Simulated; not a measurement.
**Single-point calculation, with input and output: Ga$_{8}$AuN$_{8}$ (part 1 of 2)**

The run: single-point calculation of Ga$_{8}$AuN$_{8}$ (slab, 17 atoms in the cell). Method and program: DFT PBE+D3(BJ), scalar-relativistic, plane waves, PAW, PAW set soft_1, spin-polarised.

The structure derives from a Materials Project entry. Figures and captions count atoms from 1; the log counts them from 0 in places.

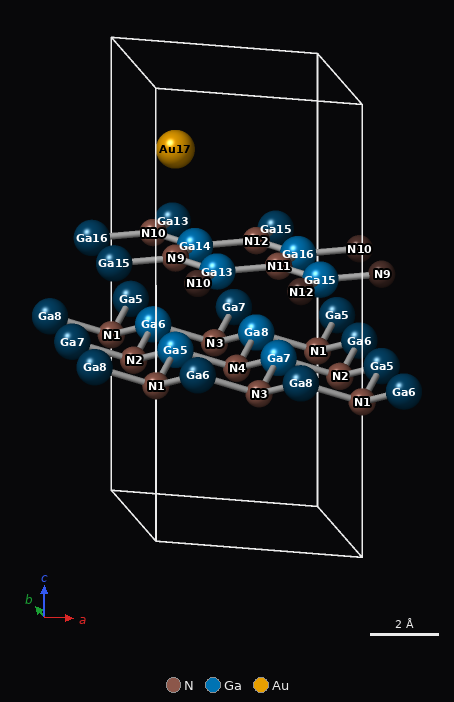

Figure 1. The structure as given in the input (ball-and-stick view of the cell of the calculation, with the vacuum cut short, seen slightly off an axis; neighbours outside the cell are drawn fainter; atoms are numbered from 1 in the order of the input). An atom can appear more than once, as a periodic image.

## Results in brief

```json
{"quantity": "outcome", "value": "converged"}
{"quantity": "electrons treated", "value": "163"}
{"quantity": "free energy", "value": "−46485.7499 eV"}
{"quantity": "work function, top face", "value": "5.62 eV"}
{"quantity": "work function, bottom face", "value": "7.16 eV"}
{"quantity": "Fermi energy", "value": "−1.432 eV"}
{"quantity": "gap on the k-point mesh", "value": "none (metallic)"}
{"quantity": "net moment of the cell", "value": "0.80 μB"}
{"quantity": "integrated absolute moment", "value": "0.86 μB"}
{"quantity": "work function (upper face)", "value": "5.62 eV"}
{"quantity": "largest force (length of the vector)", "value": "2.658 eV/Å"}
{"quantity": "hardware", "value": "4 threads of Arm Neoverse N1, 98 GiB of memory available, shared host"}
{"quantity": "wall time", "value": "2.1 min (CPU time 8 min)"}
{"quantity": "peak memory", "value": "2.1 GiB"}
```

## Remarks

Warnings of the run: the exchange-correlation potential is rough where the density is thin. Spin–orbit coupling is left out, which matters for Au.

## Input file
```yaml
crystal:
  lattice:
    - [6.3894493824, 0.0, 0.0]
    - [-3.1947246912, 5.5334254814, 0.0]
    - [0.0, 0.0, 20.7382304314]
  atoms:
    - { symbol: "N", position: [0.0, 0.0, 0.1928804877] }
    - { symbol: "N", position: [0.0, 0.5, 0.1928804877] }
    - { symbol: "N", position: [0.5, 0.0, 0.1928804877] }
    - { symbol: "N", position: [0.5, 0.5, 0.1928804877] }
    - { symbol: Ga, position: [0.1666666667, 0.3333333333, 0.2243258152] }
    - { symbol: Ga, position: [0.1666666667, 0.8333333333, 0.2243258152] }
    - { symbol: Ga, position: [0.6666666667, 0.3333333333, 0.2243258152] }
    - { symbol: Ga, position: [0.6666666667, 0.8333333333, 0.2243258152] }
    - { symbol: "N", position: [0.1666666667, 0.3333333333, 0.3586723783] }
    - { symbol: "N", position: [0.1666666667, 0.8333333333, 0.3586723783] }
    - { symbol: "N", position: [0.6666666667, 0.3333333333, 0.3586723783] }
    - { symbol: "N", position: [0.6666666667, 0.8333333333, 0.3586723783] }
    - { symbol: Ga, position: [0.3333333333, 0.1666666667, 0.355304844] }
    - { symbol: Ga, position: [0.3333333333, 0.6666666667, 0.355304844] }
    - { symbol: Ga, position: [0.8333333333, 0.1666666667, 0.355304844] }
    - { symbol: Ga, position: [0.8333333333, 0.6666666667, 0.355304844] }
    - { symbol: Au, position: [0.1666666667, 0.3333333333, 0.5177987807], spin: 1.0 }
basis:
  ecutwfc: 420
kpoints:
  mp_grid: { grid: [6, 6, 1] }
hamiltonian:
  xc: pbe
  pseudopotentials: { kind: paw, paw: { folder: soft_1 } }
  dispersion: d3bj
scf:
  occupations: { method: gaussian, width: 0.05 }
output:
  forces: true
  eigenvalues: true
  populations: true
  write_density: true
  write_potential: true
  elf: true
  volumetric_format: npy
magnetization:
  spin_polarized: true
efield:
  axis: 3
  dipole_correction: true
  ramp_width: 0.04
```

Run as:
```bash
dft run input.yaml --threads 4 --pin off --max-ram 12288MiB --backend cpu --events-out ev --progress --plain --runs-dir out
```

## What the program printed
```
Engine: dft, aarch64-unknown-linux-gnu
Pseudopotentials: kind: paw
Pseudopotential: N, paw, valence charge 5, recommended cutoff 420 eV (normal), [file]
Pseudopotential: Ga, paw, valence charge 13, recommended cutoff 420 eV (normal), [file]
Pseudopotential: Au, paw, valence charge 19, recommended cutoff 420 eV (normal), [file]
Functional definition: PBE
  parameter kappa = 0.804
  parameter beta = 0.06672455060314922
  exchange = pbe_x(kappa = kappa, mu = beta*pi^2/3)
  correlation = pbe_c(beta = beta)
Crystal: 17 atoms, lattice volume = 733.211 Å³
Basis set: ecut = 420 eV, 14409 PW (Γ), exchange–correlation on 90×90×288 points (8 copies of the dense FFT grid, shifted against one another)
Bands: 99, of which v1, the nominal top of the filled ones, is band 82 counted from 1 (81 counted from 0)
Symmetry: 6 space group operations
k-points: 7 of 36 (time reversal used)
Non-local potential: N, projectors of the file, l = 0: 2, l = 1: 2, l = 2: 1
Non-local potential: Ga, projectors of the file, l = 0: 2, l = 1: 2, l = 2: 3, l = 3: 1
Non-local potential: Au, projectors of the file, l = 0: 3, l = 1: 2, l = 2: 2, l = 3: 1
PAW form: soft (Blöchl's): semilocal exchange-correlation on the pseudo side does not see the compensation charge
PAW one-centre angular grid: N, 110 points (default); XC on 64 Gauss nodes
PAW one-centre angular grid: Ga, 590 points (default); XC on 64 Gauss nodes
PAW one-centre angular grid: Au, 590 points (default); XC on 64 Gauss nodes
Initial density: superposition of atomic densities (neutral atoms: chi_scale 0, normalization atom)
Starting moments: Σ|m| = 1 μB on 1 of 17 sites
Initial wavefunctions: pseudopotential atomic-orbital guess
Functional: x = pbe(κ = 0.804, μ = 0.2195149727645171), c = pbe(β = 0.06672455060314922)
SCF iter   1: F=—  HF=-46504.750996 eV  |F-HF|=—  |Δ(HF+E_count)|=         —  Δρ=4.52e-2 (↑4.52e-2 ↓4.42e-2)  dr2=9.28e1  dr2_m=4.90e-1  M=0.055 μB ∫|m|=0.140 μB  β_m=0.30  ethr=3.10e-3  p=0.000 e·Å  D=5.04e-6 V/Å  ΔV_dip=-0.00 eV  dr2_dipole=1.17e1  V_vac-E_F(+/−)=6.57/6.57 eV  ⟨swp⟩=7.1  Hψ=5687  notcnv=0  defer=47
efield: sawtooth ramp at fractional position 0.8353 (placed from the atoms, in the widest stretch of the axis that holds none; the zero of the levels goes with the place), width 0.0400; the density the first Hamiltonian is built on has a dipole p = 0.000 e·Å; the dipole correction subtracts the counter field D = 5.04e-6 V/Å, which shifts the + side's vacuum level by -0.00 eV against the − side's; the planar-averaged density in the ramp window peaks in size at 9.4e-6 e/Å³
preconditioner: auto → Resta (q_TF=auto, 2.123 Å⁻¹)  ε∞=2.5  [insulator: Δε(μ)=0.213 eV  Ē_g=14.101 eV  σ=0.050 eV  W_gap=0.75  n_scr=110 (ndim 8)  ℏωp=17.1 eV  f_vac=0.607  D(μ)=2.55/eV (n_scr^D=4)  ε∞_Penn≈2.5  vacuum switching on, ρ_ref=1.4e-2 e/Å³]
spin=Collinear: Resta preconditioning applied to the charge; magnetization (m = ρ↑ − ρ↓) channel mixes plain (no charge-response kernel on spin).
SCF iter   2: F=—  HF=-46490.932656 eV  |F-HF|=—  |Δ(HF+E_count)|=    1.38e1  Δρ=1.99e-2 (↑1.76e-2 ↓1.99e-2)  dr2=2.76e1  dr2_m=2.89e-1  M=0.002 μB ∫|m|=0.060 μB  β_m=0.30  ethr=3.10e-3  p=1.472 e·Å  D=3.63e-1 V/Å  ΔV_dip=-7.54 eV  dr2_dipole=1.30e1  V_vac-E_F(+/−)=1.52/9.06 eV  ⟨swp⟩=4.9  Hψ=3173  notcnv=0  defer=147  κ⁻¹=1.0e0(r=1)
preconditioner: auto → LDOS  [metal: Δε(μ)=0.025 eV  Ē_g=13.379 eV  σ=0.050 eV  W_gap=0.27  n_scr=110 (ndim 8)  ℏωp=17.1 eV  f_vac=0.613  D(μ)=5.24/eV (n_scr^D=12)]
spin=Collinear: LDOS preconditioning applied to the charge; magnetization (m = ρ↑ − ρ↓) channel mixes plain (no charge-response kernel on spin).
SCF iter   3: F=—  HF=-46486.524822 eV  |F-HF|=—  |Δ(HF+E_count)|=    4.41e0  Δρ=1.23e-2 (↑1.14e-2 ↓1.23e-2)  dr2=8.28e0  dr2_m=1.44e-1  M=0.008 μB ∫|m|=0.047 μB  β_m=0.30  ethr=3.10e-3  p=0.713 e·Å  D=1.76e-1 V/Å  ΔV_dip=-3.65 eV  dr2_dipole=3.16e0  V_vac-E_F(+/−)=5.24/8.89 eV  ⟨swp⟩=3.4  Hψ=2108  notcnv=0  defer=126  κ⁻¹=2.3e-2(r=2)
SCF iter   4: F=—  HF=-46486.706800 eV  |F-HF|=—  |Δ(HF+E_count)|=   1.82e-1  Δρ=1.10e-2 (↑1.10e-2 ↓1.01e-2)  dr2=7.62e0  dr2_m=6.36e-2  M=0.177 μB ∫|m|=0.179 μB  β_m=0.30  ethr=3.10e-3  p=0.184 e·Å  D=4.55e-2 V/Å  ΔV_dip=-0.94 eV  dr2_dipole=2.30e0  V_vac-E_F(+/−)=5.80/6.74 eV  ⟨swp⟩=2.3  Hψ=1920  notcnv=0  defer=164  κ⁻¹=1.4e-2(r=3)
SCF iter   5: F=—  HF=-46485.754176 eV  |F-HF|=—  |Δ(HF+E_count)|=   9.53e-1  Δρ=5.58e-3 (↑5.32e-3 ↓5.58e-3)  dr2=1.21e0  dr2_m=3.22e-2  M=0.344 μB ∫|m|=0.344 μB  β_m=0.30  ethr=3.10e-3  p=0.481 e·Å  D=1.19e-1 V/Å  ΔV_dip=-2.46 eV  dr2_dipole=6.13e-1  V_vac-E_F(+/−)=5.52/7.98 eV  ⟨swp⟩=2.3  Hψ=1800  notcnv=0  defer=134  κ⁻¹=7.4e-4(r=4)
SCF iter   6: F=—  HF=-46485.877754 eV  |F-HF|=—  |Δ(HF+E_count)|=   1.24e-1  Δρ=3.15e-3 (↑3.10e-3 ↓3.15e-3)  dr2=1.69e0  dr2_m=1.73e-2  M=0.429 μB ∫|m|=0.431 μB  β_m=1.00  ethr=7.40e-4  p=0.169 e·Å  D=4.16e-2 V/Å  ΔV_dip=-0.86 eV  dr2_dipole=8.16e-1  V_vac-E_F(+/−)=5.81/6.68 eV  ⟨swp⟩=2.3  Hψ=1751  notcnv=0  defer=160  κ⁻¹=1.3e-4(r=5)
SCF iter   7: F=—  HF=-46485.778277 eV  |F-HF|=—  |Δ(HF+E_count)|=   9.95e-2  Δρ=2.76e-3 (↑1.83e-3 ↓2.76e-3)  dr2=9.98e-1  dr2_m=8.77e-3  M=0.795 μB ∫|m|=0.811 μB  β_m=1.00  ethr=7.40e-4  p=0.238 e·Å  D=5.87e-2 V/Å  ΔV_dip=-1.22 eV  dr2_dipole=4.77e-1  V_vac-E_F(+/−)=5.80/7.02 eV  ⟨swp⟩=1.6  Hψ=1589  notcnv=0  defer=154  κ⁻¹=6.3e-6(r=6)
SCF iter   8: F=—  HF=-46485.746487 eV  |F-HF|=—  |Δ(HF+E_count)|=   3.18e-2  Δρ=7.09e-4 (↑6.43e-4 ↓7.09e-4)  dr2=1.92e-2  dr2_m=7.59e-4  M=0.730 μB ∫|m|=0.778 μB  β_m=0.30  ethr=6.13e-4  p=0.313 e·Å  D=7.72e-2 V/Å  ΔV_dip=-1.60 eV  dr2_dipole=6.85e-3  V_vac-E_F(+/−)=5.55/7.15 eV  ⟨swp⟩=2.4  Hψ=1364  notcnv=0  defer=150  κ⁻¹=6.2e-6(r=7)
SCF iter   9: F=—  HF=-46485.767990 eV  |F-HF|=—  |Δ(HF+E_count)|=   2.15e-2  Δρ=1.73e-3 (↑1.21e-3 ↓1.73e-3)  dr2=4.96e-1  dr2_m=2.81e-3  M=0.559 μB ∫|m|=0.619 μB  β_m=0.30  ethr=1.18e-5  p=0.334 e·Å  D=8.24e-2 V/Å  ΔV_dip=-1.71 eV  dr2_dipole=2.46e-1  V_vac-E_F(+/−)=5.52/7.23 eV  ⟨swp⟩=2.3  Hψ=2103  notcnv=0  defer=130  κ⁻¹=1.2e-6(r=8)
SCF iter  10: F=—  HF=-46485.755767 eV  |F-HF|=—  |Δ(HF+E_count)|=   1.22e-2  Δρ=1.16e-3 (↑7.17e-4 ↓1.16e-3)  dr2=1.74e-1  dr2_m=2.07e-3  M=0.875 μB ∫|m|=0.921 μB  β_m=1.00  ethr=1.18e-5  p=0.276 e·Å  D=6.82e-2 V/Å  ΔV_dip=-1.41 eV  dr2_dipole=8.53e-2  V_vac-E_F(+/−)=5.71/7.12 eV  ⟨swp⟩=2.9  Hψ=1778  notcnv=0  defer=130  κ⁻¹=2.6e-6(r=8)
SCF iter  11: F=—  HF=-46485.751854 eV  |F-HF|=—  |Δ(HF+E_count)|=   3.91e-3  Δρ=6.08e-4 (↑6.08e-4 ↓5.37e-4)  dr2=8.50e-2  dr2_m=1.37e-4  M=0.852 μB ∫|m|=0.916 μB  β_m=0.30  ethr=1.18e-5  p=0.293 e·Å  D=7.24e-2 V/Å  ΔV_dip=-1.50 eV  dr2_dipole=4.12e-2  V_vac-E_F(+/−)=5.64/7.14 eV  ⟨swp⟩=2.0  Hψ=1755  notcnv=0  defer=133  κ⁻¹=2.1e-6(r=8)
SCF iter  12: F=—  HF=-46485.748586 eV  |F-HF|=—  |Δ(HF+E_count)|=   3.27e-3  Δρ=3.85e-4 (↑2.95e-4 ↓3.85e-4)  dr2=1.92e-3  dr2_m=7.41e-4  M=0.763 μB ∫|m|=0.832 μB  β_m=0.30  ethr=1.18e-5  p=0.310 e·Å  D=7.64e-2 V/Å  ΔV_dip=-1.58 eV  dr2_dipole=1.01e-3  V_vac-E_F(+/−)=5.58/7.16 eV  ⟨swp⟩=1.1  Hψ=1245  notcnv=0  defer=133  κ⁻¹=1.6e-6(r=8)
SCF iter  13: F=—  HF=-46485.749425 eV  |F-HF|=—  |Δ(HF+E_count)|=   8.40e-4  Δρ=3.76e-4 (↑2.12e-4 ↓3.76e-4)  dr2=6.59e-3  dr2_m=4.75e-4  M=0.753 μB ∫|m|=0.821 μB  β_m=0.30  ethr=1.18e-6  p=0.309 e·Å  D=7.62e-2 V/Å  ΔV_dip=-1.58 eV  dr2_dipole=3.34e-3  V_vac-E_F(+/−)=5.59/7.17 eV  ⟨swp⟩=1.2  Hψ=1275  notcnv=0  defer=133  κ⁻¹=3.2e-7(r=8)
SCF iter  14: F=—  HF=-46485.749616 eV  |F-HF|=—  |Δ(HF+E_count)|=   1.91e-4  Δρ=1.86e-4 (↑1.16e-4 ↓1.86e-4)  dr2=8.58e-4  dr2_m=1.41e-4  M=0.768 μB ∫|m|=0.835 μB  β_m=0.30  ethr=1.18e-6  p=0.305 e·Å  D=7.53e-2 V/Å  ΔV_dip=-1.56 eV  dr2_dipole=4.40e-4  V_vac-E_F(+/−)=5.60/7.16 eV  ⟨swp⟩=1.1  Hψ=1245  notcnv=0  defer=133  κ⁻¹=4.5e-7(r=8)
SCF iter  15: F=—  HF=-46485.749747 eV  |F-HF|=—  |Δ(HF+E_count)|=   1.30e-4  Δρ=1.39e-4 (↑7.57e-5 ↓1.39e-4)  dr2=6.52e-4  dr2_m=6.90e-5  M=0.770 μB ∫|m|=0.836 μB  β_m=1.20  ethr=5.26e-7  p=0.304 e·Å  D=7.49e-2 V/Å  ΔV_dip=-1.55 eV  dr2_dipole=3.27e-4  V_vac-E_F(+/−)=5.61/7.16 eV  ⟨swp⟩=1.2  Hψ=1247  notcnv=0  defer=133
Mixer restart at iter 15: flushing history
spin-set hold released at iteration 15 (site moments contracting): the magnetisation degrees of freedom join the quasi-Newton model from the next iteration; the mixer history was flushed
SCF iter  16: F=—  HF=-46485.749943 eV  |F-HF|=—  |Δ(HF+E_count)|=   1.97e-4  Δρ=1.49e-4 (↑8.76e-5 ↓1.49e-4)  dr2=4.08e-3  dr2_m=1.09e-5  M=0.762 μB ∫|m|=0.827 μB  β_m=0.42  ethr=4.00e-7  p=0.303 e·Å  D=7.49e-2 V/Å  ΔV_dip=-1.55 eV  dr2_dipole=2.04e-3  V_vac-E_F(+/−)=5.62/7.17 eV  ⟨swp⟩=2.0  Hψ=1434  notcnv=0  defer=133  recentre
density mixer auto → msr1: a metal under ldos (density of states about μ 0.49 of a free-electron gas's, 110 screened modes)
SCF iter  17: F=—  HF=-46485.749814 eV  |F-HF|=—  |Δ(HF+E_count)|=   1.30e-4  Δρ=1.26e-4 (↑4.95e-5 ↓1.26e-4)  dr2=8.43e-4  dr2_m=4.26e-5  M=0.770 μB ∫|m|=0.835 μB  β_m=0.71  ethr=4.00e-7  p=0.303 e·Å  D=7.49e-2 V/Å  ΔV_dip=-1.55 eV  dr2_dipole=4.21e-4  V_vac-E_F(+/−)=5.61/7.16 eV  ⟨swp⟩=2.0  Hψ=1367  notcnv=0  defer=133
SCF iter  18: F=—  HF=-46485.749849 eV  |F-HF|=—  |Δ(HF+E_count)|=   3.57e-5  Δρ=8.01e-5 (↑2.62e-5 ↓8.01e-5)  dr2=5.70e-4  dr2_m=7.44e-6  M=0.775 μB ∫|m|=0.841 μB  β_m=0.75  ethr=4.00e-7  p=0.302 e·Å  D=7.46e-2 V/Å  ΔV_dip=-1.55 eV  dr2_dipole=2.83e-4  V_vac-E_F(+/−)=5.62/7.17 eV  ⟨swp⟩=1.6  Hψ=1252  notcnv=0  defer=133
SCF iter  19: F=—  HF=-46485.749851 eV  |F-HF|=—  |Δ(HF+E_count)|=   1.48e-6  Δρ=5.09e-5 (↑3.60e-5 ↓5.09e-5)  dr2=1.20e-4  dr2_m=5.85e-6  M=0.780 μB ∫|m|=0.846 μB  β_m=0.69  ethr=3.50e-7  p=0.301 e·Å  D=7.44e-2 V/Å  ΔV_dip=-1.54 eV  dr2_dipole=3.60e-5  V_vac-E_F(+/−)=5.62/7.16 eV  ⟨swp⟩=2.0  Hψ=1446  notcnv=0  defer=133
SCF iter  20: F=—  HF=-46485.749868 eV  |F-HF|=—  |Δ(HF+E_count)|=   1.75e-5  Δρ=2.44e-5 (↑2.44e-5 ↓1.94e-5)  dr2=9.85e-6  dr2_m=1.81e-6  M=0.787 μB ∫|m|=0.855 μB  β_m=0.62  ethr=7.36e-8  p=0.301 e·Å  D=7.42e-2 V/Å  ΔV_dip=-1.54 eV  dr2_dipole=1.62e-6  V_vac-E_F(+/−)=5.62/7.16 eV  ⟨swp⟩=2.0  Hψ=1795  notcnv=0  defer=133
SCF iter  21: F=—  HF=-46485.749850 eV  |F-HF|=—  |Δ(HF+E_count)|=   1.86e-5  Δρ=1.68e-5 (↑1.68e-5 ↓1.33e-5)  dr2=7.88e-6  dr2_m=1.25e-6  M=0.789 μB ∫|m|=0.857 μB  β_m=0.67  ethr=6.04e-9  p=0.301 e·Å  D=7.42e-2 V/Å  ΔV_dip=-1.54 eV  dr2_dipole=3.26e-6  V_vac-E_F(+/−)=5.62/7.16 eV  ⟨swp⟩=2.6  Hψ=2360  notcnv=0  defer=133
SCF iter  22: F=—  HF=-46485.749852 eV  |F-HF|=—  |Δ(HF+E_count)|=   2.04e-6  Δρ=1.43e-5 (↑1.43e-5 ↓9.35e-6)  dr2=7.50e-6  dr2_m=6.53e-7  M=0.792 μB ∫|m|=0.860 μB  β_m=0.69  ethr=4.83e-9  p=0.301 e·Å  D=7.42e-2 V/Å  ΔV_dip=-1.54 eV  dr2_dipole=3.44e-6  V_vac-E_F(+/−)=5.62/7.16 eV  ⟨swp⟩=2.6  Hψ=2290  notcnv=0  defer=133
SCF iter  23: F=—  HF=-46485.749853 eV  |F-HF|=—  |Δ(HF+E_count)|=   1.14e-6  Δρ=6.85e-6 (↑6.00e-6 ↓6.85e-6)  dr2=3.32e-6  dr2_m=1.36e-7  M=0.796 μB ∫|m|=0.865 μB  β_m=0.61  ethr=4.60e-9  p=0.301 e·Å  D=7.42e-2 V/Å  ΔV_dip=-1.54 eV  dr2_dipole=1.29e-6  V_vac-E_F(+/−)=5.62/7.16 eV  ⟨swp⟩=2.0  Hψ=2043  notcnv=0  defer=133
SCF iter  24: F=—  HF=-46485.749853 eV  |F-HF|=—  |Δ(HF+E_count)|=   3.29e-7  Δρ=2.90e-6 (↑2.90e-6 ↓2.48e-6)  dr2=5.11e-7  dr2_m=2.68e-8  M=0.797 μB ∫|m|=0.867 μB  β_m=0.63  ethr=2.04e-9  p=0.301 e·Å  D=7.42e-2 V/Å  ΔV_dip=-1.54 eV  dr2_dipole=2.09e-7  V_vac-E_F(+/−)=5.62/7.16 eV  ⟨swp⟩=2.0  Hψ=1635  notcnv=0  defer=133
SCF iter  25: F=—  HF=-46485.749854 eV  |F-HF|=—  |Δ(HF+E_count)|=   2.28e-7  Δρ=1.16e-6 (↑1.13e-6 ↓1.16e-6)  dr2=2.91e-8  dr2_m=3.59e-9  M=0.797 μB ∫|m|=0.867 μB  β_m=0.67  ethr=6.13e-11  p=0.301 e·Å  D=7.43e-2 V/Å  ΔV_dip=-1.54 eV  dr2_dipole=2.40e-10  V_vac-E_F(+/−)=5.62/7.16 eV  ⟨swp⟩=22.4  Hψ=13008  notcnv=0
SCF iter  26: F=—  HF=-46485.749854 eV  |F-HF|=—  |Δ(HF+E_count)|=   1.71e-7  Δρ=5.83e-7 (↑5.75e-7 ↓5.83e-7)  dr2=1.17e-8  dr2_m=3.43e-10  M=0.797 μB ∫|m|=0.867 μB  β_m=0.59  ethr=1.78e-11  p=0.301 e·Å  D=7.43e-2 V/Å  ΔV_dip=-1.54 eV  dr2_dipole=2.74e-13  V_vac-E_F(+/−)=5.62/7.16 eV  ⟨swp⟩=11.1  Hψ=9437  notcnv=0
SCF iter  27: F=-46485.749854 eV  HF=-46485.749854 eV  |F-HF|=3.57e-8  |Δ(HF+E_count)|=   2.53e-8  Δρ=3.23e-7 (↑3.23e-7 ↓3.20e-7)  dr2=3.96e-9  dr2_m=9.51e-11  M=0.797 μB ∫|m|=0.867 μB  ethr=7.19e-12  p=0.301 e·Å  D=7.42e-2 V/Å  ΔV_dip=-1.54 eV  dr2_dipole=6.03e-11  V_vac-E_F(+/−)=5.62/7.16 eV  ⟨swp⟩=9.6  Hψ=8600  notcnv=0
SCF 1 converged in 27 iterations: F = -46485.749854 eV  dr2 = 3.96e-9
  greatest PAW one-centre occupation: 1.000 electrons in one spin orbital (limit 2), on the Au atom at site 16 (counted from 0), in its partial waves of l = 0
```

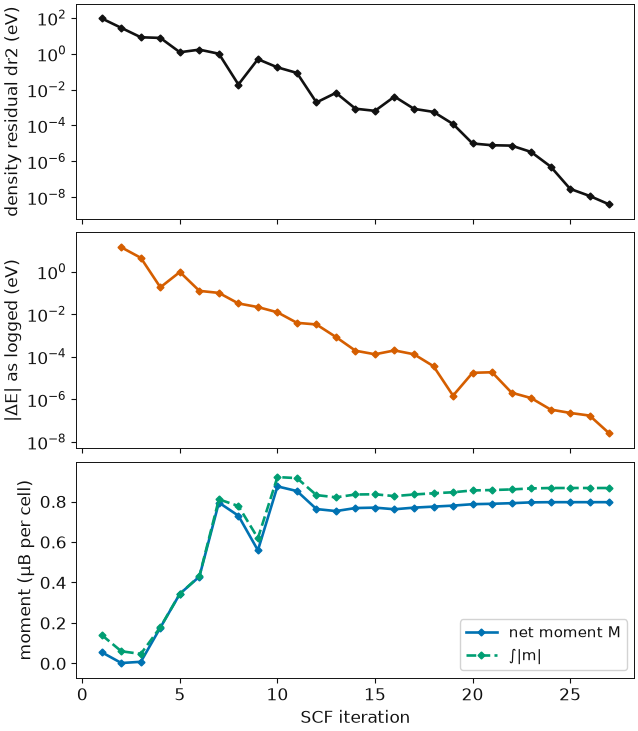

Figure 2. Convergence of the self-consistent field: density residual dr2, size of the energy change and magnetic moment against the SCF iteration. The residual falls unevenly and jumps up by a factor of two or more 3 times on the way down. The net moment goes from 0.1 to 0.8 μB per cell.
